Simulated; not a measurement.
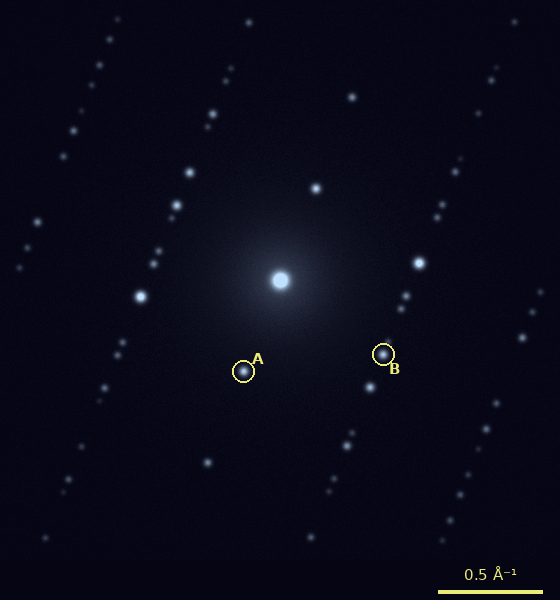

Simulated selected-area electron diffraction pattern (200 kV, kinematic approximation, thin crystal, B = 0.5 Å² for all atoms). Two individuals of a reflection twin are superposed (a geometric construction: whether this twin forms is not tested; the second individual is smaller and so fainter). Crystal: LiNbO3, space group R3c (No. 161), a = 5.123 Å, c = 13.792 Å (hexagonal axes), zone axis [101]. Structure: the geometry relaxed (final pressure about 1.5 GPa) with DFT, PAW plane waves, r2scan.

In the first individual spot A is -2 2 2 and spot B is -2 -1 2.

Q: Find the twin plane.

A: (1-1-1). The spot positions of the combined pattern are mirror-symmetric about the row through 2 -2 -2 (d = 2.112 Å), which both individuals share, while a single individual has only symmetry 2 without that mirror line. Friedel's law adds a mirror line at right angles, along which no low-index reflection lies.

Q: Which other reflections coincide?

A: Within the frame only the reflections of the common row coincide.

The run behind this (10 atoms in its input) took 55 s on 2 threads of Intel Xeon 6975P-C (Granite Rapids), with a peak memory of 0.73 GiB. Launch command: `dft run input.yaml --threads 2 --pin off --max-ram 2560MiB --backend cpu --events-out ev --progress --plain --runs-dir out`. The host was shared, so the time is rough. The program was a development build.
